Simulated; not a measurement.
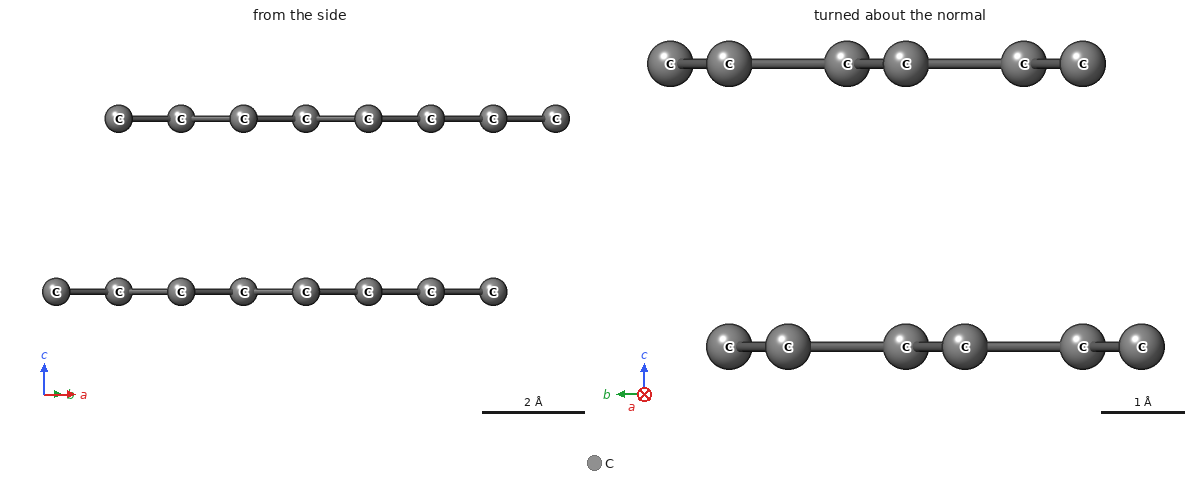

A ball-and-stick picture of a periodic sheet, seen from the side and turned about the normal. The surface normal points up in side views; the vacuum is left out. 3×3 cells are drawn in the plane, with atoms at the edges repeated.

The cell holds 4 C.

**Give the thickness from the bottom atom to the top atom.**

About 3.4 Å from the lowest to the highest atom.

**What is the stacking of atomic planes, top to bottom?**

Two planes: C / C.

**Describe the bonded network.**

The C atoms are each bonded to three C in a trigonal planar arrangement at about 1.4 Å. The contacts within bonding distance build C layers parallel to the surface.

Provenance: a structure based on an entry of the Materials Project, from which a slab or single sheet was cut. The atoms were relaxed in a fixed cell with the program, DFT PBE+D3(BJ), scalar-relativistic, plane waves, PAW.

Cost: the PBE+D3(BJ) relaxation behind this (4 atoms in its input) needed 70 s of wall time on one thread (processor not recorded). Command: `dft run input.yaml --threads 1 --pin off --max-ram 3072MiB --backend cpu --events-out ev --progress --plain --runs-dir out`. The program was a development build.
